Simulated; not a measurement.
SbSI: band-structure calculation (part 1 of 2)

- system: SbSI (12 atoms in the cell)
- method: DFT, HSE06, plane waves, PAW, no spin polarisation (unnamed code)

The structure derives from a Materials Project entry. The geometry comes from this level: r2scan-rvv10. Figures and captions count atoms from 1; the log counts them from 0 in places.

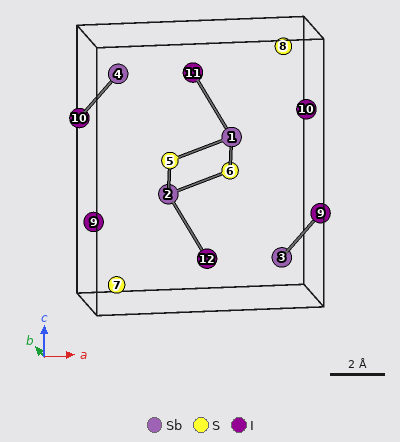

Fig. 1: The structure (ball-and-stick view of the cell of the calculation, set on other vectors, seen slightly off an axis; atoms are numbered from 1 in the order of the input). Near neighbours in the crystal (not all of them lie inside the picture): Sb has 2 I at 3.11 Å and 3 S at 2.48 to 2.69 Å; S has 3 Sb at 2.48 to 2.69 Å; I has 2 Sb at 3.11 Å.

### The input
```yaml
crystal:
  lattice:
    - [8.6248997346, 0.0, 0.0]
    - [0.0, 10.2381781667, 0.0]
    - [0.0, 0.0, 4.0865653993]
  atoms:
    - { symbol: Sb, position: [0.617474536, 0.3761312784, 0.2697666667] }
    - { symbol: Sb, position: [0.382525464, 0.6238687216, 0.7697666667] }
    - { symbol: Sb, position: [0.882525464, 0.8761312784, 0.7697666667] }
    - { symbol: Sb, position: [0.117474536, 0.1238687216, 0.2697666667] }
    - { symbol: S, position: [0.3457620896, 0.4550518066, 0.2697666667] }
    - { symbol: S, position: [0.6542379104, 0.5449481934, 0.7697666667] }
    - { symbol: S, position: [0.1542379104, 0.9550518066, 0.7697666667] }
    - { symbol: S, position: [0.8457620896, 0.0449481934, 0.2697666667] }
    - { symbol: I, position: [0.0093600367, 0.6732848704, 0.2697666667] }
    - { symbol: I, position: [0.9906399633, 0.3267151296, 0.7697666667] }
    - { symbol: I, position: [0.4906399633, 0.1732848704, 0.7697666667] }
    - { symbol: I, position: [0.5093600367, 0.8267151296, 0.2697666667] }
kpoints:
  mp_grid: { grid: [2, 2, 4] }
  band_path:
    path:
      - [0.0, 0.0, 0.0]
      - [0.5, 0.0, 0.0]
      - [0.5, 0.0, 0.5]
      - [0.0, 0.0, 0.5]
      - [0.0, -0.5, 0.0]
      - [0.5, -0.5, 0.0]
      - [0.5, -0.5, 0.5]
      - [0.0, -0.5, 0.5]
      - [0.5, 0.0, 0.15]
      - [0.4, -0.5, 0.0]
      - [0.35, -0.5, 0.0]
    npoints: 1
hamiltonian:
  xc: hse06
scf:
  occupations: { method: fixed }
  n_extra_bands: 7
output:
  forces: true
  stress: true
  eigenvalues: true
```

Launch command:
```bash
dft run input.yaml --threads 4 --pin off --max-ram 7372MiB --backend cpu --events-out ev --progress --plain --runs-dir out
```

### Log
```
Warning: output.stress: scf.convergence.dr2_threshold = 1e-7 eV (the SCF's general default) is looser than the 1.2e-9 eV advised for a printed stress (1e-10 eV for each atom of the cell: 12). What an SCF threshold leaves in a stress goes as its square root, and in the free energy as the threshold itself, and one threshold admits the most on a small cell: of the crystals measured, under no hybrid functional and no lock of the moments, on runs that ended without the residual-converged pass, on stresses that held no estimate of that error, the worst erred by over 100 MPa in a component at 1e-7 eV an atom and by under 5 at 1e-10. Set scf.convergence.dr2_threshold to 1.2e-9 eV or tighter. The threshold is an SCF's pass mark: one that does not reach it within its budget of iterations ends unconverged, or closes short of it on a stop that the run arms, and scf.convergence.dr2_threshold's page says what that costs each kind of run
Warning: output.stress: scf.exx.energy_threshold = 1e-6 eV is looser than the 1.2e-7 eV advised for a stress under a hybrid functional (1e-8 eV for each atom of the cell: 12). Every SCF of the exchange loop can meet its threshold on dr2 while the loop round them stops early: no threshold on dr2 bounds what that leaves in the stress. Set scf.exx.energy_threshold to 1.2e-7 eV or tighter. The threshold is the loop's pass mark: a loop that does not reach it within its budget of cycles ends unconverged, and scf.exx.energy_threshold's page has the law
scf.n_extra_bands = 7 over 76 filled bands (N_el = 152.0): the run solves 83 bands
Engine: dft, aarch64-unknown-linux-gnu
Pseudopotentials: kind: paw
Pseudopotential: Sb, paw, valence charge 15, recommended cutoff 420 eV (normal), Sb.paw
Pseudopotential: S, paw, valence charge 6, recommended cutoff 420 eV (normal), S.paw
Pseudopotential: I, paw, valence charge 17, recommended cutoff 420 eV (normal), I.paw
Functional definition: HSE06
  parameter a = 0.25
  parameter omega = 0.11/bohr
  exchange = pbe_x - a*pbe_x_sr(omega) + a*exact_x_sr(omega)
  correlation = pbe_c
davidson cushion auto → on  (no smearing: the cushion is to keep the highest requested band from converging to the state above it; pin scf.eigensolver.cushion to override)
Crystal: 12 atoms, lattice volume = 360.857 Å³
Basis set: ecut = 420 eV, 7067 PW (Γ), exchange–correlation on 120×144×60 points (8 copies of the dense FFT grid, shifted against one another)
Bands: 83, of which v1, the nominal top of the filled ones, is band 76 counted from 1 (75 counted from 0)
Symmetry: 8 space group operations
Space group: Pnma (ITA 62), of the structure as read, at distance tolerance 7.1e-5 Å
k-points: 12 of 16
Non-local potential: Sb, projectors of the file, l = 0: 2, l = 1: 2, l = 2: 2, l = 3: 2
Non-local potential: S, projectors of the file, l = 0: 2, l = 1: 2, l = 2: 2
Non-local potential: I, projectors of the file, l = 0: 2, l = 1: 2, l = 2: 2, l = 3: 2
PAW form: soft (Blöchl's): semilocal exchange-correlation on the pseudo side does not see the compensation charge
PAW frozen core: Sb, regenerated for the run's functional, and the local potential with it (the file was generated under x = pbe(κ = 0.804, μ = 0.2195149727645171), c = pbe(β = 0.06672455060314922))
PAW frozen core: S, regenerated for the run's functional, and the local potential with it (the file was generated under x = pbe(κ = 0.804, μ = 0.2195149727645171), c = pbe(β = 0.06672455060314922))
PAW frozen core: I, regenerated for the run's functional, and the local potential with it (the file was generated under x = pbe(κ = 0.804, μ = 0.2195149727645171), c = pbe(β = 0.06672455060314922))
PAW one-centre angular grid: Sb, 590 points (default); XC on 64 Gauss nodes
PAW one-centre angular grid: S, 110 points (default); XC on 64 Gauss nodes
PAW one-centre angular grid: I, 590 points (default); XC on 96 Gauss nodes
Initial density: superposition of atomic densities (neutral atoms: chi_scale 0, normalization atom), corrected by the library's trained network
Initial wavefunctions: pseudopotential atomic-orbital guess
Functional: x = pbe(κ = 0.804, μ = 0.2195149727645171), c = pbe(β = 0.06672455060314922), warm-up for x = pbe(κ = 0.804, μ = 0.2195149727645171) + 0.25 (exact − pbe) at short range (hse, ω = 0.20786987370883472 Å⁻¹), c = pbe(β = 0.06672455060314922); HSE06 as pw.x's `hse` composes it (authors' and Libxc's form: `xc: wpbeh`)
SCF iter   1: F=—  HF=-59601.503289 eV  |F-HF|=—  |Δ(HF+E_count)|=         —  Δρ=1.33e-3  dr2=5.65e-3  ethr=1.77e-3  ⟨swp⟩=6.5  Hψ=4160  notcnv=0
preconditioner: auto → none  [insulator: Δε(μ)=1.702 eV  Ē_g=7.711 eV  n_scr=82 (ndim 8)  ℏωp=16.6 eV  f_vac=0.009]
SCF iter   2: F=—  HF=-59601.509667 eV  |F-HF|=—  |Δ(HF+E_count)|=   6.38e-3  Δρ=8.02e-4  dr2=3.79e-3  ethr=3.72e-6  ⟨swp⟩=5.5  Hψ=3687  notcnv=0  defer=1
SCF iter   3: F=—  HF=-59601.509607 eV  |F-HF|=—  |Δ(HF+E_count)|=   6.01e-5  Δρ=4.74e-4  dr2=7.18e-4  ethr=2.49e-6  ⟨swp⟩=4.0  Hψ=2569  notcnv=0
SCF iter   4: F=-59601.510222 eV  HF=-59601.510146 eV  |F-HF|=7.61e-5  |Δ(HF+E_count)|=   5.39e-4  Δρ=2.00e-4  dr2=1.08e-4  ethr=4.72e-7  ⟨swp⟩=3.0  Hψ=2539  notcnv=0
SCF 1 stopped early in 4 iterations: F = -59601.510222 eV  dr2 = 1.08e-4
  greatest PAW one-centre occupation: 0.999 electrons in one spin orbital (limit 2), on the I atom at site 9 (counted from 0), in its partial waves of l = 2
Initial density: handed on by an earlier stage of this run
Initial wavefunctions: those handed on with the density
Functional: x = pbe(κ = 0.804, μ = 0.2195149727645171) + 0.25 (exact − pbe) at short range (hse, ω = 0.20786987370883472 Å⁻¹), c = pbe(β = 0.06672455060314922); HSE06 as pw.x's `hse` composes it (authors' and Libxc's form: `xc: wpbeh`)
Exchange kernel: α = 0.2500, screened, ω = 0.2079 Å⁻¹, Wigner–Seitz truncation, v(0) = 1040.8587 eV·Å³, q-mesh 2×2×4, nearest image of the exchange supercell L = 16.35 Å, pair-density grid 60×72×30, without the augmentation charges, whose exchange is taken in its separable form by FFT convolution over the k-point mesh (the finest that the files' search goes to), smooth part of the exact exchange by density-matrix convolution
Frozen-core exchange: fock
SCF iter   1: F=—  HF=-59638.916904 eV  |F-HF|=—  |Δ(HF+E_count)|=         —  Δρ=4.29e-3  dr2=1.21e-1  ethr=7.13e-7  ⟨swp⟩=7.9  Hψ=5129  notcnv=0
preconditioner: auto → none  [insulator: Δε(μ)=2.380 eV  Ē_g=8.971 eV  n_scr=82 (ndim 8)  ℏωp=16.6 eV  f_vac=0.009]
SCF iter   2: F=—  HF=-59638.889061 eV  |F-HF|=—  |Δ(HF+E_count)|=   2.78e-2  Δρ=2.07e-3  dr2=4.56e-2  ethr=7.13e-7  ⟨swp⟩=6.0  Hψ=4553  notcnv=0
SCF iter   3: F=—  HF=-59638.880425 eV  |F-HF|=—  |Δ(HF+E_count)|=   8.64e-3  Δρ=1.08e-3  dr2=9.11e-3  ethr=7.13e-7  ⟨swp⟩=5.0  Hψ=4187  notcnv=0
SCF iter   4: F=—  HF=-59638.917009 eV  |F-HF|=—  |Δ(HF+E_count)|=   3.66e-2  Δρ=9.96e-4  dr2=4.74e-3  ethr=7.13e-7  ⟨swp⟩=4.2  Hψ=3944  notcnv=0
SCF iter   5: F=—  HF=-59638.915654 eV  |F-HF|=—  |Δ(HF+E_count)|=   1.36e-3  Δρ=2.77e-4  dr2=4.29e-4  ethr=7.13e-7  ⟨swp⟩=4.0  Hψ=2722  notcnv=0
SCF iter   6: F=—  HF=-59638.916851 eV  |F-HF|=—  |Δ(HF+E_count)|=   1.20e-3  Δρ=2.10e-4  dr2=1.78e-4  ethr=1.77e-7  ⟨swp⟩=4.0  Hψ=2993  notcnv=0
iter 7 solved again at ethr=6.30e-9 eV; its pass at ethr=1.10e-7 eV (dr2=9.57e-6 eV) is discarded
SCF iter   7: F=—  HF=-59638.916808 eV  |F-HF|=—  |Δ(HF+E_count)|=   4.31e-5  Δρ=5.18e-5  dr2=1.84e-5  ethr=6.30e-9  ⟨swp⟩=3.0  Hψ=4678  notcnv=0
SCF iter   8: F=-59638.916872 eV  HF=-59638.916877 eV  |F-HF|=4.77e-6  |Δ(HF+E_count)|=   6.91e-5  Δρ=3.68e-5  dr2=7.04e-6  ethr=6.05e-9  ⟨swp⟩=4.6  Hψ=2862  notcnv=0
SCF 2 stopped early in 8 iterations: F = -59638.916872 eV  dr2 = 7.04e-6
  Residual-converged pass: ⟨swp⟩=4.0  Hψ=3331  notcnv=0  max |occ|·‖R‖ = 6.5e-6 eV (tolerance 6.7e-6 eV)  dr2=7.04e-6  dr2_onsite=2.46e-7  max |Δocc| = 0.0e0
  greatest PAW one-centre occupation: 0.999 electrons in one spin orbital (limit 2), on the I atom at site 11 (counted from 0), in its partial waves of l = 2
hybrid outer 1: dexx = +4.349e-2 eV, tail = 2.66e-4 eV
Exchange kernel: α = 0.2500, screened, ω = 0.2079 Å⁻¹, Wigner–Seitz truncation, v(0) = 1040.8587 eV·Å³, q-mesh 2×2×4, nearest image of the exchange supercell L = 16.35 Å, pair-density grid 60×72×30, without the augmentation charges, whose exchange is taken in its separable form by FFT convolution over the k-point mesh (the finest that the files' search goes to), smooth part of the exact exchange by density-matrix convolution
Frozen-core exchange: fock
SCF iter   1: F=—  HF=-59638.914689 eV  |F-HF|=—  |Δ(HF+E_count)|=         —  Δρ=5.06e-5  dr2=2.18e-5  ethr=8.75e-7  ⟨swp⟩=3.0  Hψ=2327  notcnv=0
preconditioner: auto → none  [insulator: Δε(μ)=2.334 eV  Ē_g=8.945 eV  n_scr=82 (ndim 8)  ℏωp=16.6 eV  f_vac=0.011]
SCF iter   2: F=—  HF=-59638.914686 eV  |F-HF|=—  |Δ(HF+E_count)|=   3.02e-6  Δρ=1.61e-5  dr2=1.83e-6  ethr=1.14e-8  ⟨swp⟩=3.8  Hψ=2914  notcnv=0
SCF iter   3: F=—  HF=-59638.914695 eV  |F-HF|=—  |Δ(HF+E_count)|=   9.27e-6  Δρ=1.49e-5  dr2=1.45e-6  ethr=2.78e-10  ⟨swp⟩=5.0  Hψ=3680  notcnv=0
SCF iter   4: F=—  HF=-59638.914695 eV  |F-HF|=—  |Δ(HF+E_count)|=   4.09e-7  Δρ=3.60e-6  dr2=7.59e-8  ethr=2.78e-10  ⟨swp⟩=4.0  Hψ=2753  notcnv=0
SCF iter   5: F=—  HF=-59638.914695 eV  |F-HF|=—  |Δ(HF+E_count)|=   3.14e-7  Δρ=2.30e-6  dr2=4.32e-8  ethr=2.26e-11  ⟨swp⟩=5.3  Hψ=3172  notcnv=0  defer=3
SCF iter   6: F=—  HF=-59638.914695 eV  |F-HF|=—  |Δ(HF+E_count)|=   1.31e-8  Δρ=4.21e-7  dr2=2.69e-9  ethr=2.26e-11  ⟨swp⟩=3.1  Hψ=2571  notcnv=0
SCF iter   7: F=-59638.914695 eV  HF=-59638.914695 eV  |F-HF|=2.22e-9  |Δ(HF+E_count)|=   1.78e-8  Δρ=5.97e-7  dr2=2.97e-9  ethr=2.33e-12 (applied; sched 1.00e-12)  ⟨swp⟩=6.5  Hψ=2990  notcnv=0
SCF 3 converged in 7 iterations: F = -59638.914695 eV  dr2 = 2.97e-9
  Residual-converged pass: ⟨swp⟩=3.0  Hψ=2359  notcnv=0  max |occ|·‖R‖ = 1.0e-6 eV (tolerance 1.1e-6 eV)  dr2=2.96e-9  dr2_onsite=3.78e-11  max |Δocc| = 0.0e0
hybrid outer 2: dexx = +9.542e-6 eV, tail = 1.03e-7 eV, Δε = 3.74e-3 eV (about 9.70e-5 eV left of the loop's levels), ΔF = 4.62e-3 eV/Å (tail 9.62e-4)
Exchange kernel: α = 0.2500, screened, ω = 0.2079 Å⁻¹, Wigner–Seitz truncation, v(0) = 1040.8587 eV·Å³, q-mesh 2×2×4, nearest image of the exchange supercell L = 16.35 Å, pair-density grid 60×72×30, without the augmentation charges, whose exchange is taken in its separable form by FFT convolution over the k-point mesh (the finest that the files' search goes to), smooth part of the exact exchange by density-matrix convolution
Frozen-core exchange: fock
SCF iter   1: F=—  HF=-59638.914693 eV  |F-HF|=—  |Δ(HF+E_count)|=         —  Δρ=1.07e-6  dr2=7.79e-9  ethr=3.38e-10  ⟨swp⟩=4.1  Hψ=2426  notcnv=0
preconditioner: auto → none  [insulator: Δε(μ)=2.335 eV  Ē_g=8.945 eV  n_scr=82 (ndim 8)  ℏωp=16.6 eV  f_vac=0.011]
SCF iter   2: F=-59638.914693 eV  HF=-59638.914693 eV  |F-HF|=4.37e-11  |Δ(HF+E_count)|=  8.08e-10  Δρ=2.75e-7  dr2=1.88e-9  ethr=3.89e-12  ⟨swp⟩=3.9  Hψ=2933  notcnv=0
SCF 4 converged in 2 iterations: F = -59638.914693 eV  dr2 = 1.88e-9
  Residual-converged pass: ⟨swp⟩=2.5  Hψ=2121  notcnv=0  max |occ|·‖R‖ = 2.4e-6 eV (tolerance 2.4e-6 eV)  dr2=1.88e-9  dr2_onsite=2.78e-11  max |Δocc| = 0.0e0
```

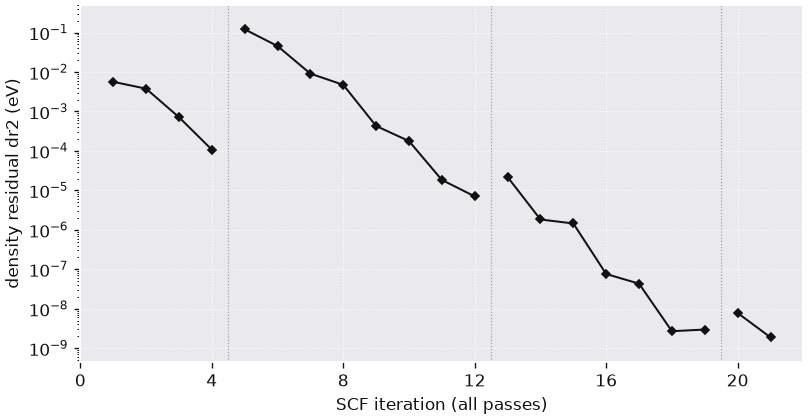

Fig. 2: Convergence of the self-consistent field: density residual dr2 against the SCF iteration. The run starts with a semilocal functional; after that each stretch between dotted lines is one SCF of the hybrid functional between two exact rebuilds of the exchange operator by the outer loop. Early passes are stopped at a loose threshold. The passes take 4, 8, 7 and 2 iterations.

Time and hardware: the HSE06 single point behind this (12 atoms in its input) took 7.7 min of wall time on 4 threads of Arm Neoverse V1, with a peak memory of 6.3 GiB. The host was shared, so the time is rough. The unnamed code was a development build.
